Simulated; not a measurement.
A series of calculations on Ta$_{2}$O$_{5}$

## 1. Relaxation

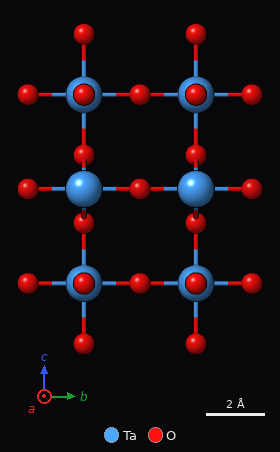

Starting structure of crystalline Ta$_{2}$O$_{5}$ (set up in Pmmm). Style: ball-and-stick. Shown: the cell of the calculation, along the a axis.

Case: volume × 1.06, shape and atoms relaxed.

The calculation used DFT PBEsol, scalar-relativistic, plane waves, PAW.

Input file:
```yaml
crystal:
  lattice:
    - [3.7249298896, 0.0, 0.0]
    - [0.0, 3.9222078826, 0.0]
    - [0.0, 0.0, 6.6104949163]
  atoms:
    - { symbol: Ta, position: [0.5, 0.0, 0.5] }
    - { symbol: Ta, position: [0.0, 0.0, 0.0] }
    - { symbol: O, position: [0.0, 0.0, 0.320343299] }
    - { symbol: O, position: [0.0, 0.0, 0.679656701] }
    - { symbol: O, position: [0.5, 0.5, 0.5] }
    - { symbol: O, position: [0.5, 0.0, 0.0] }
    - { symbol: O, position: [0.0, 0.5, 0.0] }
basis:
  ecutwfc: 420
kpoints:
  mp_grid: { grid: [10, 10, 6] }
hamiltonian:
  xc: pbesol
scf:
  occupations: { method: gaussian, width: 0.02 }
output:
  forces: true
  stress: true
  eigenvalues: true
  write_density: true
  write_potential: true
  elf: true
  volumetric_format: npy
relax:
  adjacent_minimum: "off"
  f_tol: 0.01
  max_steps: 30
  cell: { stress_tol: 0.1, fix: [volume] }
```

Run as
```bash
dft run input.yaml --threads 2 --pin off --max-ram 5120MiB --backend cpu --events-out ev --progress --plain --runs-dir out
```

> What does the optimiser find from here?

No atom moves by more than 0.005 Å relative to the cell. The drawn cell changes at constant volume: a 3.725 → 3.707 Å (−0.5 %), b 3.922 → 3.909 Å (−0.3 %), c 6.610 → 6.665 Å (+0.8 %). Near-neighbour distances that change, for instance: Ta2–O3 2.118 → 2.133 Å, Ta2–O6 1.862 → 1.854 Å, Ta1–O5 1.961 → 1.954 Å. The space group stays Pmmm (No. 47). Over 3 accepted moves (4 points after the start) the energy falls by 9.5 meV per cell of the calculation. The largest force component goes from 0.022 to 0.00075 eV/Å. The pressure goes from −11.55 to −10.53 GPa. The SCF was repeated once at an unchanged geometry on a basis and grid sized afresh for the cell, which shifted the energy by 0.2 meV per cell of the calculation at most. Cost: 64 s on 2 threads of Intel(R) Xeon(R) Platinum 8259CL CPU @ 2.50GHz (Skylake/Cascade Lake) (shared host), peak memory 0.7 GiB.

Step by step:

| step | E − E(0), meV/atom | largest force component, eV/Å | pressure, GPa | note |
| --- | --- | --- | --- | --- |
| 0 | 0.00 | 0.0224 | -11.55 |  |
| 1 | -1.05 | 0.2259 | -10.48 |  |
| 2 | -1.31 | 0.0405 | -10.56 |  |
| 3 | -1.32 | 0.0010 | -10.53 |  |
| 4 | -1.36 | 0.0007 | -10.53 | same geometry, new basis |

## 2. Relaxation

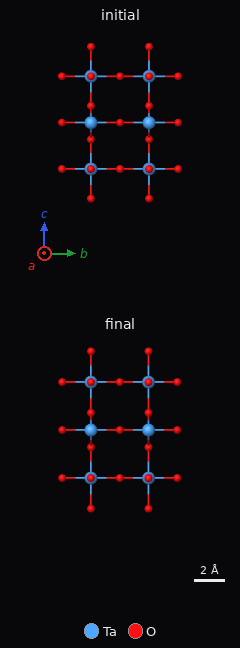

The structure of solid Ta2O5 (set up in Pmmm) (coarse preliminary run) before (top) and after (bottom) a relaxation, at one scale.

The picture is a ball-and-stick view of the cell of the calculation, seen along the a axis.

The calculation used DFT PBEsol, scalar-relativistic, plane waves, PAW. Settings: plane-wave cutoff 420 eV; k-point mesh 6 × 6 × 4; occupations gaussian; smearing width 0.1 eV; no spin polarisation; cell and atoms relaxed; force threshold 0.05 eV/Å; at most 80 steps.

### What changed between the two?

The largest moves relative to the cell, 0.011 Å, are those of O atoms. Ta stays in place. The drawn cell changes as follows: a 3.677 → 3.670 Å (−0.2 %), b 3.897 → 3.859 Å (−1.0 %), c 6.217 → 6.432 Å (+3.5 %); the volume changes by +2.3 %. Near-neighbour distances that change, for instance: O–Ta 1.983 → 2.063 Å, O–Ta 1.949 → 1.930 Å, O–Ta 2.156 → 2.167 Å. The space group stays Pmmm (No. 47). Over 4 accepted moves (6 points after the start) the energy falls by 0.133 eV per cell of the calculation. The largest force component goes from 0.83 to 0.0004 eV/Å. Pressure: 2.63 GPa at the start and 0.01 GPa at the end. The SCF was repeated twice at an unchanged geometry on a basis and grid sized afresh for the cell, which shifted the energy by 12.8 meV per cell of the calculation at most. Cost: 30 s on 2 threads of Intel(R) Xeon(R) Platinum 8259CL CPU @ 2.50GHz (Skylake/Cascade Lake) (shared host), peak memory 0.5 GiB.

## 3. A change

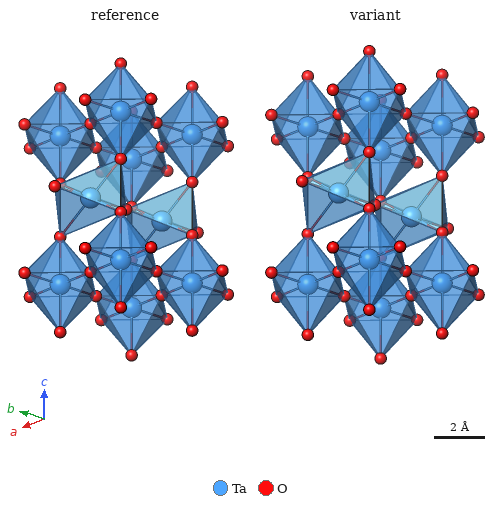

Left: a crystal of Ta2O5 (set up in Pmmm). Right: the same structure after one change, at the same scale. A polyhedral model of the cell of the calculation, seen from a free direction.

Level of theory: DFT PBEsol, scalar-relativistic, plane waves, PAW. Set-up: plane-wave cutoff 420 eV; k-point mesh 10 × 10 × 6; occupations gaussian; smearing width 0.02 eV; no spin polarisation.

What was changed?

Answer. The volume is changed by +10.0 %. The cell's shape and the atoms are relaxed at that volume.

And its effect?

Answer. It costs 69.8 meV per atom. The pressure goes from 0.0 to −15.6 GPa. The volume changes by +10.0 %, with a 3.670 → 3.727 Å (+1.6 %), b 3.859 → 3.938 Å (+2.0 %), c 6.433 → 6.828 Å (+6.1 %). The largest moves relative to the cell, 0.004 Å, are those of O atoms. Ta stays in place. Among the bonded contacts that change: O–Ta 2.063 → 2.186 Å, O–Ta 2.167 → 2.232 Å, O–Ta 1.930 → 1.969 Å, O–Ta 1.835 → 1.864 Å. The space group stays Pmmm (No. 47).

## 4. A change

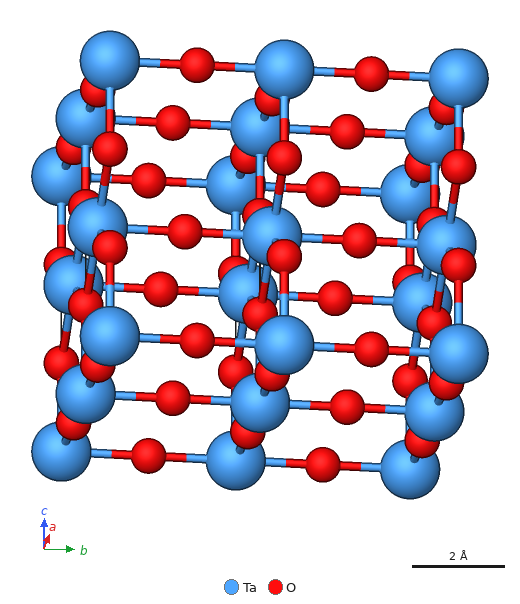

This is solid Ta2O5 (set up in Pmmm). The picture is a ball-and-stick view of the cell of the calculation, repeated 2 × 2 × 1 with one cell outlined, seen from a free direction.

The calculation used DFT PBEsol, scalar-relativistic, plane waves, PAW. Settings: plane-wave cutoff 420 eV; k-point mesh 10 × 10 × 6; occupations gaussian; smearing width 0.02 eV; no spin polarisation.

Now this is done to it. The volume is changed by −12.0 %. The cell's shape and the atoms are relaxed at that volume.

Input file:
```yaml
crystal:
  lattice:
    - [3.5662602874, 0.0, 0.0]
    - [0.0, 3.7307433467, 0.0]
    - [0.0, 0.0, 6.0263046499]
  atoms:
    - { symbol: Ta, position: [0.5, 0.0, 0.5] }
    - { symbol: Ta, position: [0.0, 0.0, 0.0] }
    - { symbol: O, position: [0.0, 0.0, 0.322712222] }
    - { symbol: O, position: [0.0, 0.0, 0.677287778] }
    - { symbol: O, position: [0.5, 0.5, 0.5] }
    - { symbol: O, position: [0.5, 0.0, 0.0] }
    - { symbol: O, position: [0.0, 0.5, 0.0] }
basis:
  ecutwfc: 420
kpoints:
  mp_grid: { grid: [10, 10, 6] }
hamiltonian:
  xc: pbesol
scf:
  occupations: { method: gaussian, width: 0.02 }
output:
  forces: true
  stress: true
  eigenvalues: true
relax:
  adjacent_minimum: "off"
  f_tol: 0.01
  max_steps: 30
  cell: { stress_tol: 0.1, fix: [volume] }
```

Command:
```bash
dft run input.yaml --threads 2 --pin off --max-ram 5120MiB --backend cpu --events-out ev --progress --plain --runs-dir out
```

Q: What is the effect?

A: Energy change: +154 meV per atom. The pressure goes from 0.0 to 35.5 GPa. Cell: a 3.670 → 3.582 Å (−2.4 %), b 3.859 → 3.741 Å (−3.1 %), c 6.433 → 5.984 Å (−7.0 %). Volume −12.0 %. The largest moves relative to the cell, 0.017 Å, are those of O3 and O4. O4 goes along −c. Ta stays in place. Near-neighbour distances before and after: O–Ta 2.063 → 1.936 Å, O–Ta 2.167 → 2.079 Å, O–Ta 1.930 → 1.870 Å, O–Ta 1.835 → 1.791 Å. The space group stays Pmmm (No. 47).

Drawn alike, the variant:

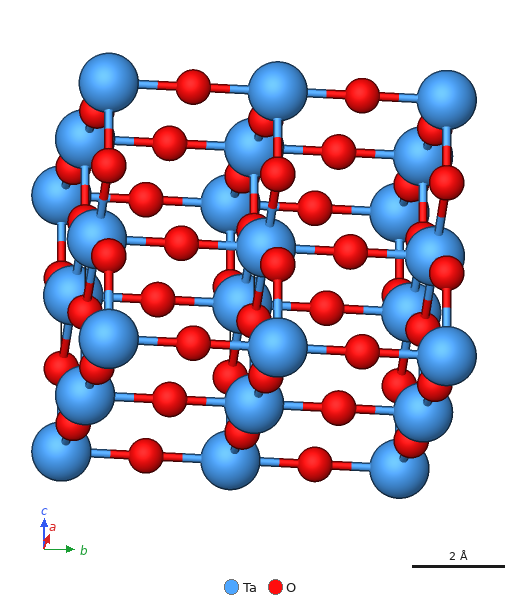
